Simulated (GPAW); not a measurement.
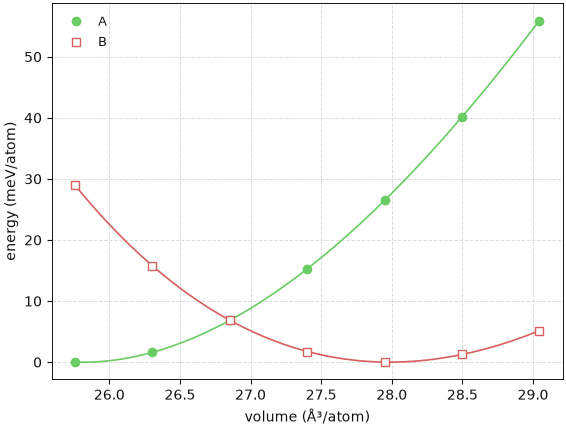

The figure compares two calculations of the energy against volume, each curve from its own zero. The first is for CuI, space group P4/nmm (No. 129).

The cell holds 4 atoms.

Computed with GPAW 26.7.0: PAW DFT in plane waves, on a grid or in atomic orbitals, no spin polarisation; energies at scaled volumes of the given cell, shape and fractions fixed, counted from the fit's minimum, third-order Birch-Murnaghan fit. Level: r2SCAN.

- k mesh: 5×5×4
- occupations: Fermi–Dirac
- smearing width: 0.05 eV
- potentials: GPAW PAW data sets (gpaw data 1.2.1)
- wave cutoff: 600 eV
- program settings: basis pw

In the second, the level changes from r2SCAN to LDA.

Question: Which of A and B is the second calculation, and what did the change do?

Answer: A. The equilibrium volume falls from 27.98 to 25.81 Å³/atom (−7.8 %) and the bulk modulus rises from 44.2 to 56.3 GPa (+27 %).

For both, limits of the calculation: the fit and the printed pressures may not fully agree, or the minimum may lie near the end of the range; the atomic fractions, and in a volume scan the shape, are frozen while scaling, which makes layered, chain and framework solids too stiff.

V0 and the bulk modulus come from third-order Birch–Murnaghan fits.

Wall time of the runs with 4 atoms in the input: LDA equation of state, 5.1 min on one thread of Arm Neoverse V1; r2SCAN equation of state, 5.2 min on 4 MPI ranks of Arm Neoverse V2. Each time covers all that its run computed. The hosts were shared with other jobs.
